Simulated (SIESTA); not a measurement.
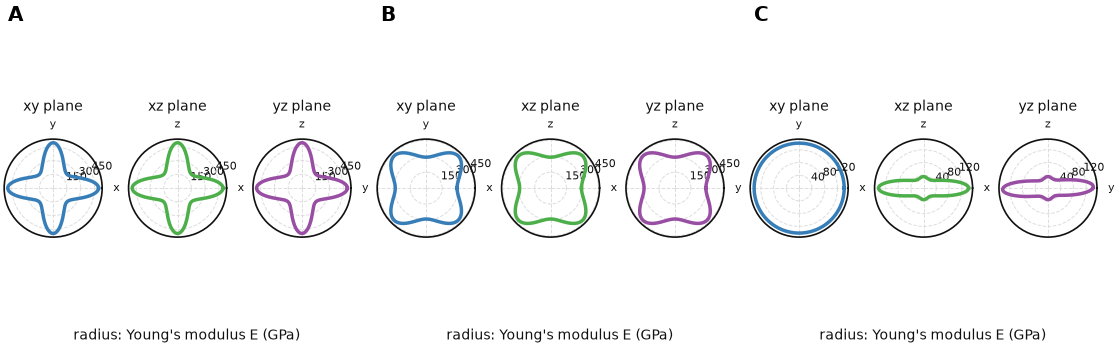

Each panel shows the Young's modulus as a function of direction in the xy, xz and yz planes for one of these solids: GaN, Fm-3m (No. 225), 9.6 Å³/atom; HfS₂, P-3m1 (No. 164), 21.4 Å³/atom; ZrO₂, Fm-3m (No. 225), 11.1 Å³/atom.

Computed with SIESTA 5.4.2: DFT in numerical atomic orbitals with pseudopotentials, no spin polarisation; elastic constants in Voigt order on the axes of the given cell. Level: PBEsol.

**Which panel belongs to which solid?**

A is ZrO₂ (E along x, y, z: 494, 494, 494 GPa); B is GaN (E along x, y, z: 291, 291, 291 GPa); C is HfS₂ (E along x, y, z: 141, 141, 36.1 GPa).

For GaN, limits of the calculation: mulliken charges of long orbitals.

For HfS₂, limits of the calculation: mulliken charges of long orbitals; short basis over semicore shells.

For ZrO₂, limits of the calculation: mulliken charges of long orbitals.

Time and hardware: 3 timed runs behind this (PBEsol elastic-constant; inputs of 2 to 3 atoms) needed 14 to 20 min of wall time each, on one thread of AMD EPYC 9R45 (Zen 5) or Intel Xeon 6975P-C (Granite Rapids). The hosts were shared with other jobs, which can slow a run.
